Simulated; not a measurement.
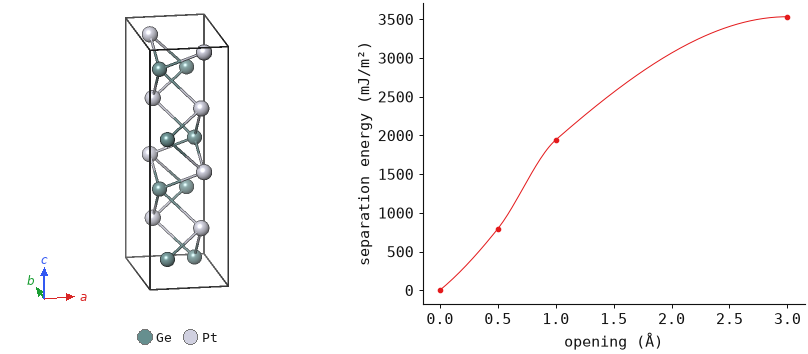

The plot gives the computed separation energy against opening for GePt, space group Pnma (No. 62). The cell is drawn beside the plot.

Starting cell:
```xyz
16
Lattice="0.0000 -3.7003 0.0000 0.0000 0.0000 -6.0924 11.4812 0.0000 0.0000" Properties=species:S:1:pos:R:3 pbc="T T T"
Ge    4.1468   -0.9251   -2.5099
Ge    9.8874   -0.9251   -2.5099
Ge    0.5284   -2.7753   -3.5825
Ge    6.2690   -2.7753   -3.5825
Ge    3.3987   -2.7753   -5.5562
Ge    9.1393   -2.7753   -5.5562
Ge    1.2765   -0.9251   -0.5363
Ge    7.0171   -0.9251   -0.5363
Pt    5.2035   -0.9251   -4.9278
Pt   10.9441   -0.9251   -4.9278
Pt   10.9528   -2.7753   -1.1646
Pt    5.2122   -2.7753   -1.1646
Pt    2.3419   -2.7753   -1.8816
Pt    8.0825   -2.7753   -1.8816
Pt    2.3332   -0.9251   -4.2108
Pt    8.0738   -0.9251   -4.2108
```

Calculation: rigid opening of a crystal across a plane by lengthening cell vector c along the normal, one cut a cell, unrelaxed, by plane-wave density functional theory with PAW datasets, free energies less that of the undisturbed cell; scalar-relativistic. Level: PBEsol, no spin polarisation.

```csv
setting,value
wave cutoff,420 eV
k mesh,10×7×4
occupations,Gaussian
smearing width,0.15 eV
k shift,"(0, 0, 0) (mesh steps)"
start,relaxed
height of the cut,0 (fraction of cell vector c)
```

From this curve and the settings, what does the calculation give for the traction at the same points?

The traction goes from −0.09 GPa at opening 0.0 Å to 1.62 GPa at 3.0 Å, not monotonically, with a high of 23.96 GPa at 0.5 Å.

| opening (Å) | traction (GPa) |
| --- | --- |
| 0.0 | −0.09 |
| 0.5 | 23.96 |
| 1.0 | 19.96 |
| 3.0 | 1.62 |

Timing: 4 of the runs behind this (PBEsol single point; inputs of 16 atoms) took 66 s to 3.5 min of wall time each, on 2 threads of Intel Xeon Platinum 8375C (Ice Lake). Launch command: `dft run input.yaml --threads 2 --pin off --max-ram 5120MiB --backend cpu --events-out ev --progress --plain --runs-dir out`. The hosts were shared with other jobs. The program was a development build.
